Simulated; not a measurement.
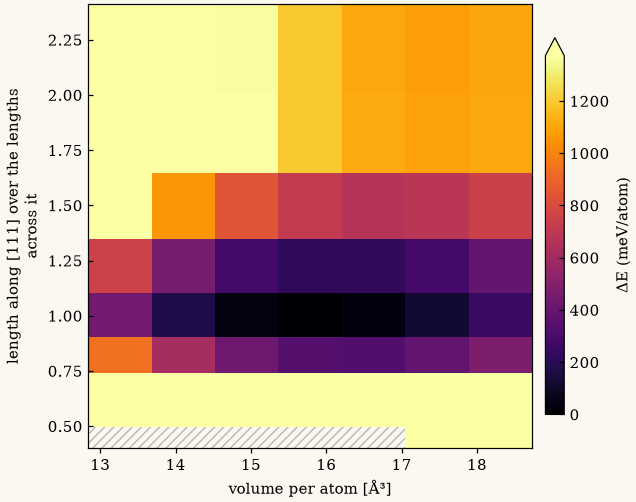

Energy landscape of Mo (Im-3m, No. 229; 1 atom in the cell). The energy is mapped over volume and the cell's shape. First axis: volume per atom. Second axis: length along [111] over the lengths across it, relative to the cubic cell. Nothing is relaxed (symmetry fixes all fractional coordinates). Grid: 7 × 9 points. At 5 points there is no value (left out of the scan, as a rule where atoms come close). Points are written as (first, second). Energies: meV/atom, counted from the lowest grid point. All numbers below come from DFT PBE, scalar-relativistic, plane waves, PAW. Settings: cutoff 420 eV, k-mesh 22×22×22, gaussian smearing 0.15 eV, no spin polarisation.

In the figure: one coloured cell a grid point, one colour for all values above the top of the scale, hatched blanks where no value was computed. 

Q: What does the map say about the system?

A: The lowest grid point is at (15.78 Å³, 1.000) [bcc]. It is the only kind of minimum in the scanned range. The highest grid point, (17.47 Å³, 0.452), lies 11380 meV/atom above the lowest.

Each point was launched as `dft run input.yaml --threads 1 --pin off --max-ram 2048MiB --backend cpu --events-out ev --progress --plain --runs-dir out`. Time for the 58 points that were run: 21 min on 1 thread of Arm Neoverse N1 (shared host).

PAW datasets: the set soft_1.
